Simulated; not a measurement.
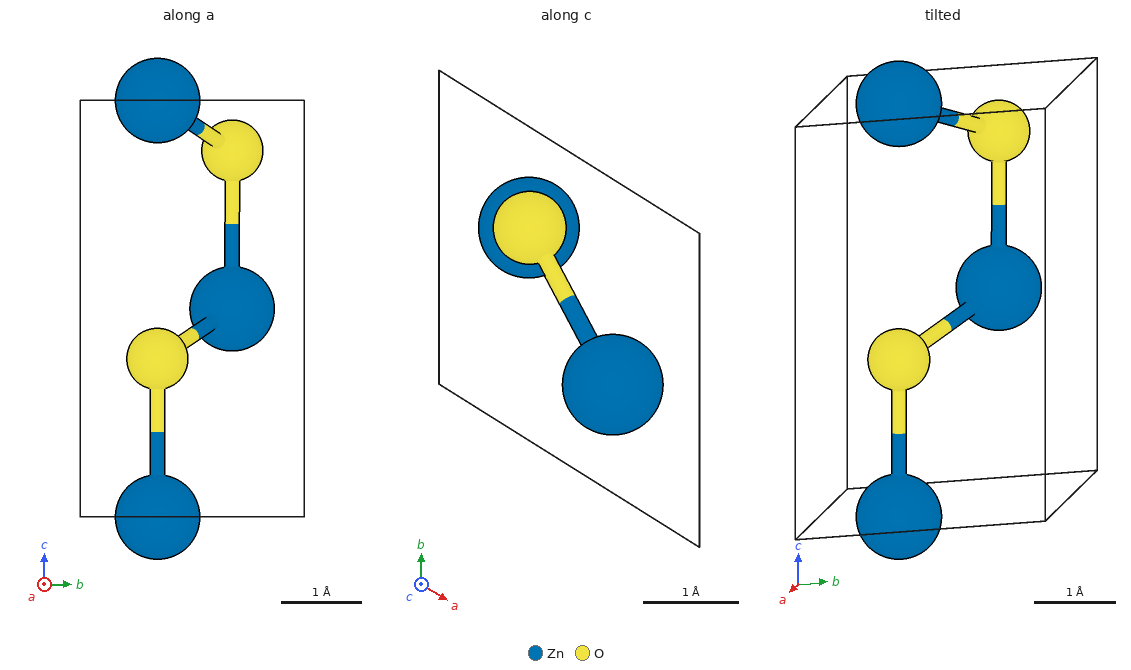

This ball-and-stick model is shown along the a axis, along the c axis and slightly off an axis. The unit cell is drawn as a box.

Size of the cell: a = 3.24 Å, b = 3.30 Å, c = 5.21 Å, α = 90.00°, β = 90.00°, γ = 122.07°.

Count the atoms and give the formula.

ZnO. The cell holds 2 Zn, 2 O, counting shared atoms by their share.

What kind of network do the bonds form?

The bonds build a three-dimensional framework.

What is the undistorted parent?

Strictly the space group is P2_1 (No. 4, within 0.01 Å). It is a distorted form of a primitive hexagonal structure, space group P6_3mc (No. 186) within 0.25 Å: wurtzite.

It derives from a structure based on an entry of the Crystallography Open Database. The cell was then strained or its atoms displaced on purpose. It went into a calculation with the program.

At this level of theory the cell isn't at rest (compressed, at 6 GPa), so its distances can differ from those at equilibrium, the more so the softer the solid.

Timing: the PBE single point behind this (4 atoms in its input) took 9.8 s (wall time) on 4 threads of Arm Neoverse V2, with a peak memory of 0.59 GiB. The host was shared, so the time is rough. The program was a development build.
